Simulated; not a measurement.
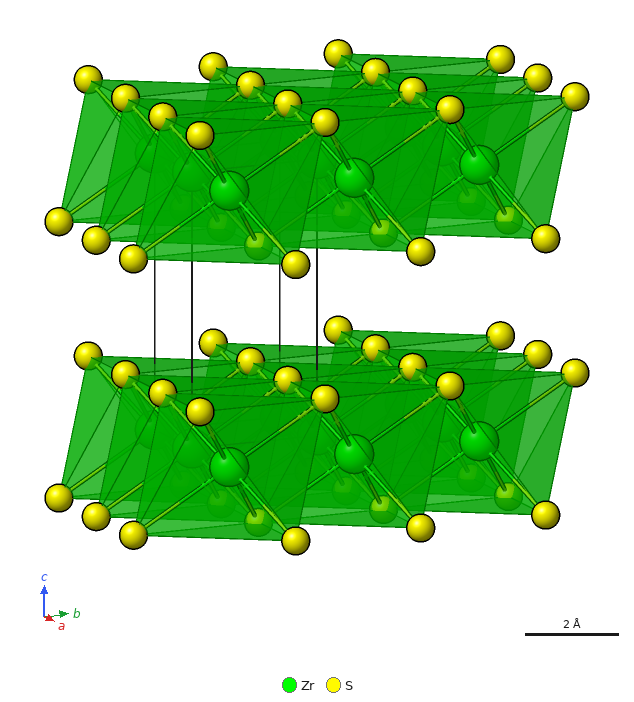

The starting structure (polyhedral view of the cell of the calculation, repeated 2 × 2 × 1, seen slightly off an axis; polyhedra are completed across the faces of the cell). An atom can appear more than once, as a periodic image.

Run report: ZrS2, geometry relaxation

- system: ZrS2 (P-3m1, 3 atoms in the cell)
- method: DFT PBE+D3(BJ), scalar-relativistic, plane waves, PAW, no spin polarisation

The structure derives from a Materials Project entry. It belongs to a series of runs on one base structure; here: the database's cell, atoms relaxed.

Output
```
Warning: output.stress: scf.convergence.dr2_threshold = 1e-7 eV (the SCF's general default) is looser than the 3e-10 eV advised for a printed stress (1e-10 eV for each atom of the cell: 3). What an SCF threshold leaves in a stress goes as its square root, and in the free energy as the threshold itself, and one threshold admits the most on a small cell: of the crystals measured, under no hybrid functional and no lock of the moments, on runs that ended without the residual-converged pass, on stresses that held no estimate of that error, the worst erred by over 100 MPa in a component at 1e-7 eV an atom and by under 5 at 1e-10. Every solve of this run answers to scf.convergence.dr2_threshold, and the tensor of one is reported: a single SCF on the reported geometry and on this run's grids (its basis.xc_grid and basis.ecutrho_ratio typed), with scf.convergence.dr2_threshold at 3e-10 eV or tighter, prints it and tightens no other solve. Else set scf.convergence.dr2_threshold to 3e-10 eV or tighter. The threshold is an SCF's pass mark: one that does not reach it within its budget of iterations ends unconverged, or closes short of it on a stop that the run arms, and scf.convergence.dr2_threshold's page says what that costs each kind of run
Engine: dft, aarch64-unknown-linux-gnu
Pseudopotentials: kind: paw
Pseudopotential: Zr, paw, valence charge 12, recommended cutoff 420 eV (normal), Zr.paw
Pseudopotential: S, paw, valence charge 6, recommended cutoff 420 eV (normal), S.paw
Functional definition: PBE
  parameter kappa = 0.804
  parameter beta = 0.06672455060314922
  exchange = pbe_x(kappa = kappa, mu = beta*pi^2/3)
  correlation = pbe_c(beta = beta)
Crystal: 3 atoms, lattice volume = 71.289 Å³
Basis set: ecut = 420 eV, 1389 PW (Γ), exchange–correlation on 50×50×90 points (8 copies of the dense FFT grid, shifted against one another)
Bands: 16, of which v1, the nominal top of the filled ones, is band 12 counted from 1 (11 counted from 0)
Symmetry: 12 space group operations
Space group: P-3m1 (ITA 164), of the structure as read, at distance tolerance 4.1e-5 Å
k-points: 100 of 864
Non-local potential: Zr, projectors of the file, l = 0: 3, l = 1: 2, l = 2: 2, l = 3: 2
Non-local potential: S, projectors of the file, l = 0: 2, l = 1: 2, l = 2: 2
PAW form: soft (Blöchl's): semilocal exchange-correlation on the pseudo side does not see the compensation charge
PAW one-centre angular grid: Zr, 590 points (default); XC on 64 Gauss nodes
PAW one-centre angular grid: S, 110 points (default); XC on 64 Gauss nodes
Initial density: superposition of atomic densities (neutral atoms: chi_scale 0, normalization atom), corrected by the library's trained network
Initial wavefunctions: pseudopotential atomic-orbital guess
Functional: x = pbe(κ = 0.804, μ = 0.2195149727645171), c = pbe(β = 0.06672455060314922)
SCF iter   1: F=—  HF=-5993.629180 eV  |F-HF|=—  |Δ(HF+E_count)|=         —  Δρ=1.28e-3  dr2=1.81e-3  ethr=1.77e-3  ⟨swp⟩=6.0  Hψ=9069  notcnv=0
preconditioner: auto → Resta (q_TF=auto, 2.276 Å⁻¹)  ε∞=6.2  [insulator: Δε(μ)=1.031 eV  Ē_g=7.720 eV  σ=0.020 eV  W_gap=1.00  n_scr=22 (ndim 8)  ℏωp=17.6 eV  f_vac=0.029  D(μ)=0.00/eV (n_scr^D=0)  ε∞_Penn≈6.2]
SCF iter   2: F=—  HF=-5993.628431 eV  |F-HF|=—  |Δ(HF+E_count)|=   7.49e-4  Δρ=6.60e-4  dr2=3.41e-4  ethr=7.55e-6  ⟨swp⟩=2.2  Hψ=3461  notcnv=0
SCF iter   3: F=—  HF=-5993.628640 eV  |F-HF|=—  |Δ(HF+E_count)|=   2.08e-4  Δρ=1.81e-4  dr2=2.44e-5  ethr=1.42e-6  ⟨swp⟩=2.0  Hψ=2232  notcnv=0
SCF iter   4: F=—  HF=-5993.628665 eV  |F-HF|=—  |Δ(HF+E_count)|=   2.59e-5  Δρ=5.63e-5  dr2=3.38e-6  ethr=1.02e-7  ⟨swp⟩=2.0  Hψ=2156  notcnv=0
iter 5 did not close the SCF: its close was put off for the readings that it lacked (scf_convergence_deferred on its scf_iter line)
SCF iter   5: F=-5993.628669 eV  HF=-5993.628668 eV  |F-HF|=1.24e-7  |Δ(HF+E_count)|=   2.99e-6  Δρ=1.27e-5  dr2=2.06e-7  ethr=1.41e-8  ⟨swp⟩=2.0  Hψ=2304  notcnv=0
SCF iter   6: F=-5993.628669 eV  HF=-5993.628669 eV  |F-HF|=5.82e-11  |Δ(HF+E_count)|=   2.01e-7  Δρ=4.36e-6  dr2=2.75e-8  ethr=8.57e-10  ⟨swp⟩=6.9  Hψ=10110  notcnv=0
SCF 1 converged in 6 iterations: F = -5993.628669 eV  dr2 = 2.75e-8
  greatest PAW one-centre occupation: 0.995 electrons in one spin orbital (limit 2), on the Zr atom at site 0 (counted from 0), in its partial waves of l = 0
relax step   1: F+E_penalty+E_count = -5993.62866862 eV  Δ(F+E_penalty+E_count) = +0.000e0 eV  max|allowed force component| = 5.809e-2 eV/Å  Δτ_max = 0.0000 Å  (6 SCF iters, dr2 threshold 2.50e-6 eV, accepted)
Initial density: handed on by an earlier stage of this run
Initial wavefunctions: those handed on with the density
iter 1 solved again at ethr=6.66e-7 eV; its pass at ethr=3.10e-3 eV (dr2=1.60e-4 eV) is discarded
SCF iter   1: F=—  HF=-5993.628513 eV  |F-HF|=—  |Δ(HF+E_count)|=         —  Δρ=3.86e-4  dr2=1.66e-4  ethr=6.66e-7  ⟨swp⟩=2.0  Hψ=6600  notcnv=0
preconditioner: auto → Resta (q_TF=auto, 2.276 Å⁻¹)  ε∞=6.2  [insulator: Δε(μ)=1.008 eV  Ē_g=7.704 eV  σ=0.020 eV  W_gap=1.00  n_scr=22 (ndim 8)  ℏωp=17.6 eV  f_vac=0.028  D(μ)=0.00/eV (n_scr^D=0)  ε∞_Penn≈6.2]
SCF iter   2: F=—  HF=-5993.628502 eV  |F-HF|=—  |Δ(HF+E_count)|=   1.11e-5  Δρ=2.00e-4  dr2=3.24e-5  ethr=6.66e-7  ⟨swp⟩=2.4  Hψ=1997  notcnv=0
SCF iter   3: F=—  HF=-5993.628496 eV  |F-HF|=—  |Δ(HF+E_count)|=   5.90e-6  Δρ=8.09e-5  dr2=7.05e-6  ethr=1.35e-7  ⟨swp⟩=2.3  Hψ=2442  notcnv=0
SCF iter   4: F=—  HF=-5993.628496 eV  |F-HF|=—  |Δ(HF+E_count)|=   4.71e-7  Δρ=1.83e-5  dr2=3.68e-7  ethr=2.94e-8  ⟨swp⟩=2.8  Hψ=2663  notcnv=0
SCF iter   5: F=-5993.628496 eV  HF=-5993.628496 eV  |F-HF|=1.11e-8  |Δ(HF+E_count)|=   1.78e-7  Δρ=3.33e-6  dr2=1.00e-8  ethr=8.79e-10  ⟨swp⟩=9.5  Hψ=10462  notcnv=0
SCF 2 converged in 5 iterations: F = -5993.628496 eV  dr2 = 1.00e-8
relax step   2: F+E_penalty+E_count = -5993.62849614 eV  Δ(F+E_penalty+E_count) = +1.725e-4 eV  max|allowed force component| = 7.245e-2 eV/Å  Δτ_max = 0.0118 Å  (5 SCF iters, dr2 threshold 2.11e-7 eV, rejected (line search))
SCF iter   1: F=—  HF=-5993.628709 eV  |F-HF|=—  |Δ(HF+E_count)|=         —  Δρ=3.83e-4  dr2=1.60e-4  ethr=6.93e-6  ⟨swp⟩=3.6  Hψ=5356  notcnv=0
preconditioner: auto → Resta (q_TF=auto, 2.276 Å⁻¹)  ε∞=6.2  [insulator: Δε(μ)=1.038 eV  Ē_g=7.723 eV  σ=0.020 eV  W_gap=1.00  n_scr=22 (ndim 8)  ℏωp=17.6 eV  f_vac=0.030  D(μ)=0.00/eV (n_scr^D=0)  ε∞_Penn≈6.2]
SCF iter   2: F=—  HF=-5993.628681 eV  |F-HF|=—  |Δ(HF+E_count)|=   2.79e-5  Δρ=2.01e-4  dr2=3.32e-5  ethr=6.65e-7  ⟨swp⟩=1.0  Hψ=2400  notcnv=0
SCF iter   3: F=—  HF=-5993.628669 eV  |F-HF|=—  |Δ(HF+E_count)|=   1.23e-5  Δρ=7.38e-5  dr2=5.66e-6  ethr=1.38e-7  ⟨swp⟩=2.1  Hψ=2410  notcnv=0
SCF iter   4: F=—  HF=-5993.628668 eV  |F-HF|=—  |Δ(HF+E_count)|=   2.97e-7  Δρ=1.78e-5  dr2=3.55e-7  ethr=2.36e-8  ⟨swp⟩=2.8  Hψ=2665  notcnv=0
SCF iter   5: F=-5993.628669 eV  HF=-5993.628669 eV  |F-HF|=1.18e-8  |Δ(HF+E_count)|=   1.62e-7  Δρ=3.24e-6  dr2=8.83e-9  ethr=4.17e-10  ⟨swp⟩=9.0  Hψ=10093  notcnv=0
SCF 3 converged in 5 iterations: F = -5993.628669 eV  dr2 = 8.83e-9
relax step   3: F+E_penalty+E_count = -5993.62866863 eV  Δ(F+E_penalty+E_count) = -1.644e-8 eV  max|allowed force component| = 5.807e-2 eV/Å  Δτ_max = 0.0000 Å  (5 SCF iters, accepted)
SCF iter   1: F=—  HF=-5993.628514 eV  |F-HF|=—  |Δ(HF+E_count)|=         —  Δρ=3.85e-4  dr2=1.65e-4  ethr=6.65e-6  ⟨swp⟩=3.8  Hψ=5539  notcnv=0
SCF iter   2: F=—  HF=-5993.628503 eV  |F-HF|=—  |Δ(HF+E_count)|=   1.10e-5  Δρ=2.00e-4  dr2=3.24e-5  ethr=6.86e-7  ⟨swp⟩=1.0  Hψ=2400  notcnv=0
SCF iter   3: F=—  HF=-5993.628497 eV  |F-HF|=—  |Δ(HF+E_count)|=   5.96e-6  Δρ=7.95e-5  dr2=6.58e-6  ethr=1.35e-7  ⟨swp⟩=2.1  Hψ=2410  notcnv=0
SCF iter   4: F=—  HF=-5993.628496 eV  |F-HF|=—  |Δ(HF+E_count)|=   4.45e-7  Δρ=1.83e-5  dr2=3.43e-7  ethr=2.74e-8  ⟨swp⟩=2.8  Hψ=2672  notcnv=0
SCF iter   5: F=-5993.628497 eV  HF=-5993.628497 eV  |F-HF|=1.07e-8  |Δ(HF+E_count)|=   1.77e-7  Δρ=3.23e-6  dr2=1.02e-8  ethr=8.78e-10  ⟨swp⟩=9.2  Hψ=10023  notcnv=0
SCF 4 converged in 5 iterations: F = -5993.628497 eV  dr2 = 1.02e-8
relax step   4: F+E_penalty+E_count = -5993.62849669 eV  Δ(F+E_penalty+E_count) = +1.719e-4 eV  max|allowed force component| = 7.241e-2 eV/Å  Δτ_max = 0.0118 Å  (5 SCF iters, dr2 threshold 2.11e-7 eV, rejected (line search))
SCF iter   1: F=—  HF=-5993.628980 eV  |F-HF|=—  |Δ(HF+E_count)|=         —  Δρ=2.15e-4  dr2=5.02e-5  ethr=2.15e-6  ⟨swp⟩=3.6  Hψ=5073  notcnv=0
preconditioner: auto → Resta (q_TF=auto, 2.276 Å⁻¹)  ε∞=6.2  [insulator: Δε(μ)=1.024 eV  Ē_g=7.713 eV  σ=0.020 eV  W_gap=1.00  n_scr=22 (ndim 8)  ℏωp=17.6 eV  f_vac=0.029  D(μ)=0.00/eV (n_scr^D=0)  ε∞_Penn≈6.2]
SCF iter   2: F=—  HF=-5993.628975 eV  |F-HF|=—  |Δ(HF+E_count)|=   4.94e-6  Δρ=1.13e-4  dr2=1.03e-5  ethr=2.09e-7  ⟨swp⟩=1.0  Hψ=2400  notcnv=0
SCF iter   3: F=—  HF=-5993.628973 eV  |F-HF|=—  |Δ(HF+E_count)|=   1.96e-6  Δρ=4.19e-5  dr2=1.82e-6  ethr=4.31e-8  ⟨swp⟩=2.1  Hψ=2410  notcnv=0
SCF iter   4: F=—  HF=-5993.628973 eV  |F-HF|=—  |Δ(HF+E_count)|=   1.13e-7  Δρ=9.98e-6  dr2=1.09e-7  ethr=7.57e-9  ⟨swp⟩=2.9  Hψ=2679  notcnv=0
SCF iter   5: F=-5993.628973 eV  HF=-5993.628973 eV  |F-HF|=3.73e-9  |Δ(HF+E_count)|=   5.01e-8  Δρ=1.81e-6  dr2=2.69e-9  ethr=4.17e-10  ⟨swp⟩=8.0  Hψ=9154  notcnv=0
SCF 5 converged in 5 iterations: F = -5993.628973 eV  dr2 = 2.69e-9
relax step   5: F+E_penalty+E_count = -5993.62897301 eV  Δ(F+E_penalty+E_count) = -3.044e-4 eV  max|allowed force component| = 4.664e-4 eV/Å  Δτ_max = 0.0052 Å  (5 SCF iters, accepted)
```

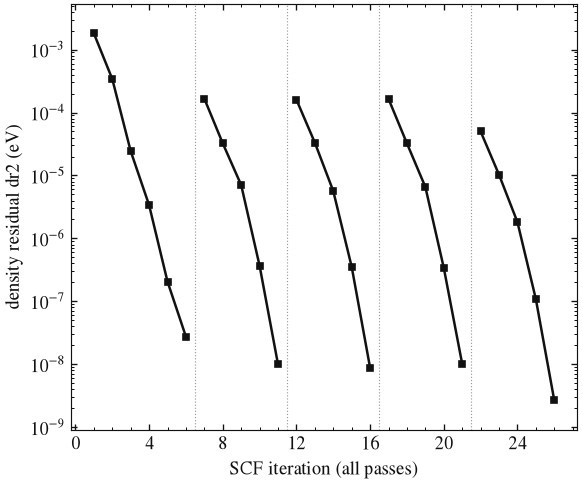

Convergence of the self-consistent field: density residual dr2 against the SCF iteration. The dotted lines part the SCF passes of the relaxation: geometry steps, rejected trials and re-solves on a re-selected basis. The 5 passes take 5 to 6 iterations each, 26 in all.

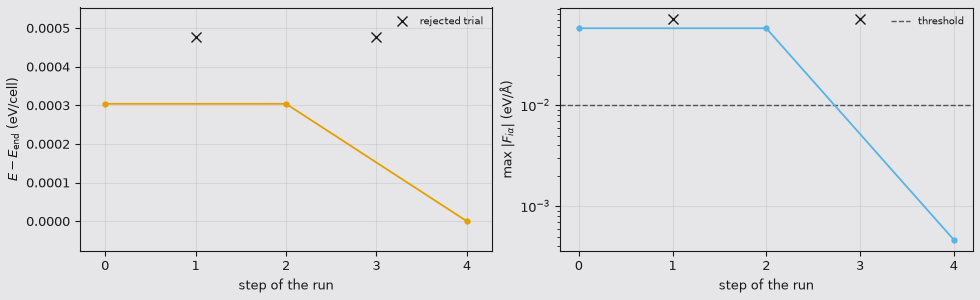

Progress of the relaxation, step by step (the first geometry is step 0 here and step 1 in the log). The largest moves, 0.005 Å, are those of S2 and S3. Zr stays in place. The cell doesn't change. The space group stays P-3m1 (No. 164). After 4 geometry steps the energy has fallen by 0.3 meV per cell of the calculation. Largest force component: 0.058 eV/Å at the start, 0.00047 eV/Å at the end. The line search rejected the trial steps at points 1, 3 (counted from 0) and went back. (Atoms are counted from 1 in the order of the input.)

```
SCF converged after 5 iterations
Free energy (F): -5993.628973 eV
Harris-Foulkes:  -5993.628973 eV  (|F-HF|=3.73e-9)
Internal energy: -5993.628973 eV  (E = F + TS)
E sigma→0 (E₀):  -5993.628973 eV
Fermi energy:    6.941590 eV
--- Per-component energies (eV) ---
  E_band       = -178.881450
  E_kinetic    = 545.799443
  E_local      = -1380.570775  (includes V_loc(G=0)·N_el)
  E_nonlocal   = 134.536282
  E_hartree    = 488.520079
  E_xc         = -356.558091
  E_vxc        = -366.535817  (∫ρ·V_xc dr)
  E_paw        = -4153.783485  (= ΣΔE_a)
  E_vpaw       = -89.151120  (= ΣTr[D̂ρ^β])
  E_aug_tail   = 0.000027  (compensation charges beyond the density's cutoff)
  E_ewald      = -1270.581068
  E_disp       = -0.991386  (pairwise vdW)
  E_smearing   = -0.000000  (= −TS)
  E_closure    = -0.000000  (closes the sum)
  Σ components = -5993.628973   (vs F -5993.628973, Δ=0.00e0)
--- Forces (eV/Å), atoms counted from 1 ---
  atom   1  Zr     0.00000000     0.00000000     0.00000000
  atom   2  S      0.00000000     0.00000000    -0.00046645
  atom   3  S      0.00000000    -0.00000000     0.00046645
  max |Σ_I F_I| component: 5.42e-20 eV/Å
--- Stress (GPa, compression-positive) ---
       -2.486890       0.000000       0.000000
        0.000000      -2.486890       0.000000
        0.000000       0.000000      -1.557446
  P = ⅓ Tr σ = -2.1771 GPa (-21.771 kbar)
--- Band table (eV; the first three rows and the last of 100) ---
  k-point 0: bands = ["-42.5518", "-20.6067", "-20.4615", "-20.4615", "-6.1279", "-4.7405", "2.2367", "3.6862", "3.6862", "6.3490", "6.3490", "6.3912", "8.0271", "8.0271", "8.8496", "11.4098"]
  k-point 1: bands = ["-42.5518", "-20.6068", "-20.4615", "-20.4615", "-6.0878", "-4.8061", "2.4062", "3.6931", "3.6931", "6.0184", "6.3239", "6.3239", "8.0207", "8.0207", "8.9723", "11.4790"]
  k-point 2: bands = ["-42.5518", "-20.6069", "-20.4615", "-20.4615", "-5.9945", "-4.9490", "2.8299", "3.7071", "3.7071", "5.2850", "6.2744", "6.2744", "8.0077", "8.0077", "9.1217", "11.6231"]
  k-point 99: bands = ["-42.5323", "-20.6297", "-20.6297", "-20.5464", "-4.8969", "-4.8969", "3.0576", "3.0576", "3.4113", "4.5862", "4.6917", "4.6917", "8.7381", "9.3587", "9.3587", "11.9319"]
--- Relaxed structure (5 steps of the walk, 3 accepted, 0 SCFs on fresh bases) ---
  F+E_penalty+E_count = -5993.62897301 eV   max|allowed force component| = 4.664e-4 eV/Å
  atoms:
    - { symbol: Zr, position: [0.0, 0.0, 0.0] }
    - { symbol: S, position: [0.6666666666666666, 0.3333333333333333, 0.761228540804252] }
    - { symbol: S, position: [0.3333333333333333, 0.6666666666666666, 0.2387714591957479] }
```

Trajectory as extended XYZ (Å, eV, eV/Å), 5 frames, from step=1 to step=5
```
3
Lattice="3.6914 0.0000 0.0000 -1.8457 3.1968 0.0000 0.0000 0.0000 6.0411" Properties=species:S:1:pos:R:3:forces:R:3 step=1 energy=-5993.62867
Zr    0.0000    0.0000    0.0000    0.0000   0.0000   0.0000
S     1.8457    1.0656    4.6038    0.0000   0.0000  -0.0581
S     0.0000    2.1312    1.4372    0.0000   0.0000   0.0581
3
Lattice="3.6914 0.0000 0.0000 -1.8457 3.1968 0.0000 0.0000 0.0000 6.0411" Properties=species:S:1:pos:R:3:forces:R:3 step=2 energy=-5993.62850 accepted=F
Zr    0.0000    0.0000    0.0000    0.0000   0.0000   0.0000
S     1.8457    1.0656    4.5920    0.0000   0.0000   0.0725
S     0.0000    2.1312    1.4491    0.0000   0.0000  -0.0725
3
Lattice="3.6914 0.0000 0.0000 -1.8457 3.1968 0.0000 0.0000 0.0000 6.0411" Properties=species:S:1:pos:R:3:forces:R:3 step=3 energy=-5993.62867
Zr    0.0000    0.0000    0.0000    0.0000   0.0000   0.0000
S     1.8457    1.0656    4.6038    0.0000   0.0000  -0.0581
S     0.0000    2.1312    1.4372    0.0000   0.0000   0.0581
3
Lattice="3.6914 0.0000 0.0000 -1.8457 3.1968 0.0000 0.0000 0.0000 6.0411" Properties=species:S:1:pos:R:3:forces:R:3 step=4 energy=-5993.62850 accepted=F
Zr    0.0000    0.0000    0.0000    0.0000   0.0000   0.0000
S     1.8457    1.0656    4.5920    0.0000   0.0000   0.0724
S     0.0000    2.1312    1.4491    0.0000   0.0000  -0.0724
3
Lattice="3.6914 0.0000 0.0000 -1.8457 3.1968 0.0000 0.0000 0.0000 6.0411" Properties=species:S:1:pos:R:3:forces:R:3 step=5 energy=-5993.62897
Zr    0.0000    0.0000    0.0000    0.0000   0.0000   0.0000
S     1.8457    1.0656    4.5986    0.0000   0.0000  -0.0005
S     0.0000    2.1312    1.4424    0.0000   0.0000   0.0005
```

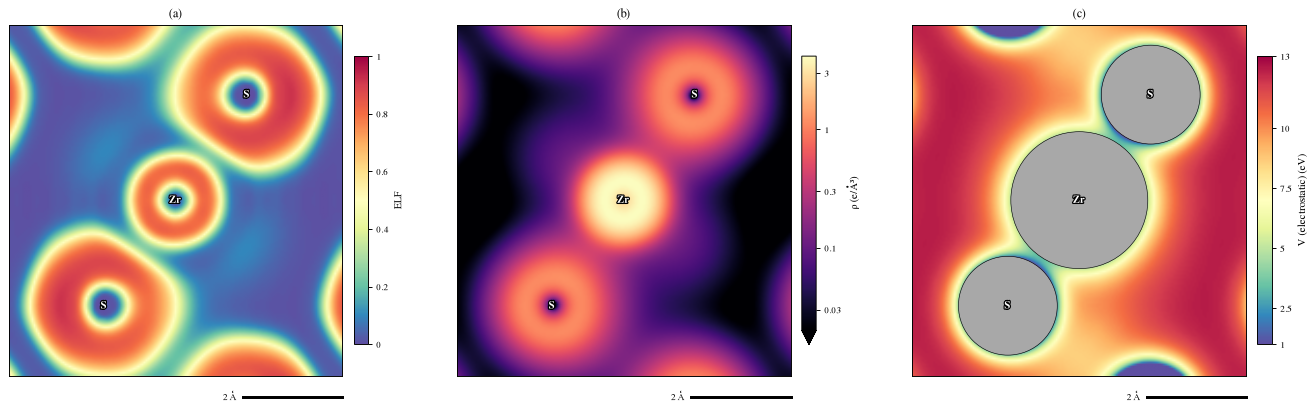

(a) electron localisation function; (b) valence pseudo-density; (c) electrostatic potential (local pseudopotential plus Hartree) felt by an electron on the (110) plane of the conventional cell. Grey discs, where drawn, cover atomic cores. The section cuts through Zr and S sites. Zr–S (2.57 Å): ρ at the midpoint is about 0.43 e/Å³; the ELF is about 0.40 at the midpoint. Away from the nuclei the density in this plane falls to 0.008 e/Å³ at its lowest. The strong features right at Zr lie inside the PAW spheres (semicore, d or f shells) and say nothing about bonding. Outside the cores the potential energy rises away from the atoms and is highest about 2.1 Å from the nearest atoms; outside the discs it spans about 11 eV, and its zero is arbitrary. The plotted fields are those of the smooth pseudo-waves, so they aren't physical inside the PAW spheres.

The run was set up as follows.

Input
```yaml
crystal:
  lattice:
    - [3.6913825498, 0.0, 0.0]
    - [-1.8456912749, 3.1968310632, 0.0]
    - [0.0, 0.0, 6.04107701]
  atoms:
    - { symbol: Zr, position: [0.0, 0.0, 0.0] }
    - { symbol: S, position: [0.66666667, 0.33333333, 0.76209003] }
    - { symbol: S, position: [0.33333333, 0.66666667, 0.23790997] }
basis:
  ecutwfc: 420
kpoints:
  mp_grid: { grid: [12, 12, 6] }
hamiltonian:
  xc: pbe
  dispersion: d3bj
scf:
  occupations: { method: gaussian, width: 0.02 }
output:
  forces: true
  stress: true
  eigenvalues: true
  write_density: true
  write_potential: true
  elf: true
  volumetric_format: npy
relax:
  adjacent_minimum: "off"
  f_tol: 0.01
  max_steps: 40
```

Command:
```bash
dft run input.yaml --threads 1 --pin off --max-ram 2560MiB --backend cpu --events-out ev --progress --plain --runs-dir out
```

Results in brief

- outcome: converged
- space group (tolerance 0.01 Å): P-3m1 (164)
- electrons treated: 24
- free energy: −5993.6290 eV
- Fermi energy: 6.942 eV
- gap on the k-point mesh: 1.03 eV
- pressure: −2.18 GPa
- final volume: 71.29 Å³
- largest force (length of the vector) at the end: under 0.001 eV/Å
- final cell: a = 3.691 Å, b = 3.691 Å, c = 6.041 Å, α = 90.00°, β = 90.00°, γ = 120.00°
- hardware: 1 thread of Arm Neoverse V1, 24 GiB of memory available, shared host
- wall time: 36 s
- peak memory: 0.41 GiB

The program warns: the SCF threshold is looser than advised for the printed stress.
